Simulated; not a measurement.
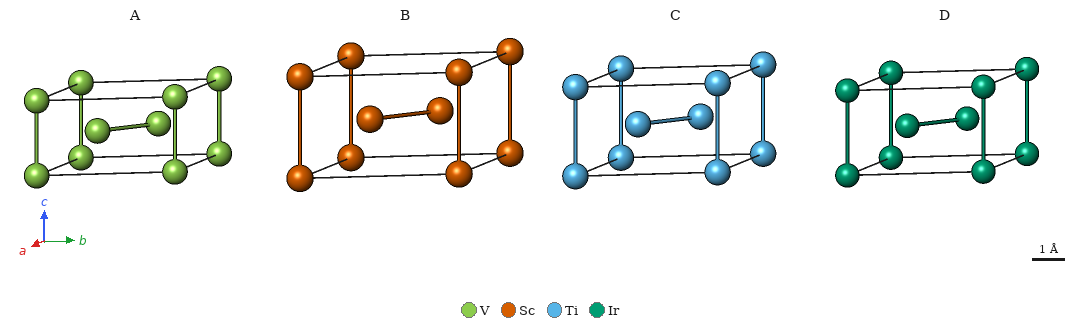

One structure type (space group P6/mmm for the parent) with different elements on its sites, each relaxed in cell and atoms to zero pressure (within 0.1 GPa). The picture is a ball-and-stick view of the cell of the calculation, seen slightly off an axis.

All numbers below come from an electronic-structure code, DFT PBE, scalar-relativistic, plane waves, PAW. (plane-wave cutoff 420 eV; occupations gaussian; smearing width 0.1 eV; no spin polarisation) The k-mesh is chosen for each cell (12×12×18, 12×12×14, 12×12×16).

Q: Give the formulas, and rank the crystals by volume per atom, smallest first.

A: A = V (13.7 Å³), D = Ir (15.0 Å³), C = Ti (17.1 Å³), B = Sc (24.5 Å³).

Run times: 4 of the runs behind this (PBE cell relaxation) took 5.8 to 38 s of wall time each, on 1 to 4 threads of Intel Xeon 6975P-C (Granite Rapids) or Intel Xeon Platinum 8375C (Ice Lake). Shared hosts; development build.
